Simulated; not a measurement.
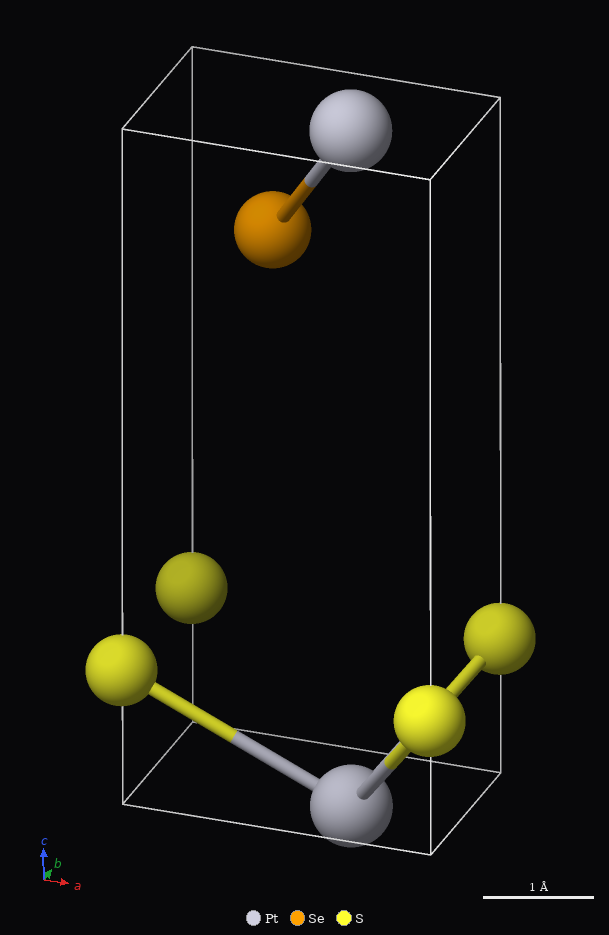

Drawn in the ball-and-stick manner and seen slightly off an axis. Atoms at the boundary of the unit cell (the box) are drawn once for each face, edge or corner they touch.

Cell constants: a = 3.664 Å, b = 3.664 Å, c = 6.292 Å, α = 90.29°, β = 89.43°, γ = 120.00°.

Bonding distances used: Pt–S up to 3.07 Å, Pt–Se up to 3.15 Å (cut-off distances).

Which compound is drawn?

Answer. PtSeS. The cell holds 1 Pt, 1 Se, 1 S, counting shared atoms by their share.

How do the bonded atoms link up through the crystal?

Answer. The bonds build PtSeS layers parallel to (001).

It goes back to a structure listed in the Materials Project. The cell was then strained or its atoms displaced on purpose. The atoms were relaxed in a fixed cell with DFT PBE, scalar-relativistic, plane waves, PAW.

The PBE relaxation behind this (3 atoms in its input) took 69 s of wall time on one thread (processor not recorded). The program was a development build.
